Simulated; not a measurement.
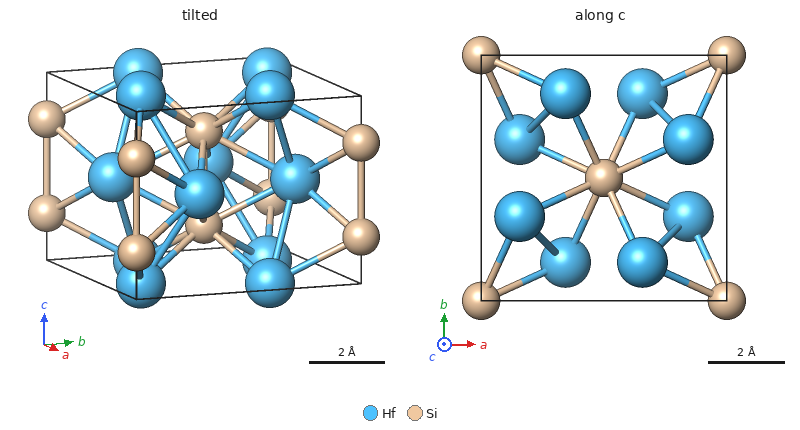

We look at a ball-and-stick model of the crystal slightly off an axis and along the c axis. The parallelepiped is the conventional unit cell.

Unit-cell dimensions: a = 6.52 Å, b = 6.52 Å, c = 5.14 Å, α = 90.00°, β = 90.00°, γ = 90.00°.

Sticks mark Hf–Hf up to 3.18 Å, Hf–Si up to 3.50 Å, Si–Si up to 2.58 Å (cut-off distances).

The composition is Hf$_{2}$Si.

Q: Which of the Bravais lattices applies?

A: Body-centred tetragonal.

Q: What space-group symmetry does the structure have?

A: I4/mcm (No. 140), with Hf on 8h and Si on 4a.

Its origin is a structure listed in the Materials Project. The geometry was optimised with the program, DFT PBE+D3(BJ), scalar-relativistic, plane waves, PAW.

Timing: the PBE+D3(BJ) cell relaxation behind this (6 atoms in its input) needed 3.6 min of wall time on one thread of AMD EPYC 7R13 (Zen 3), with a peak memory of 0.85 GiB. The host was shared with other jobs. The program was a development build.
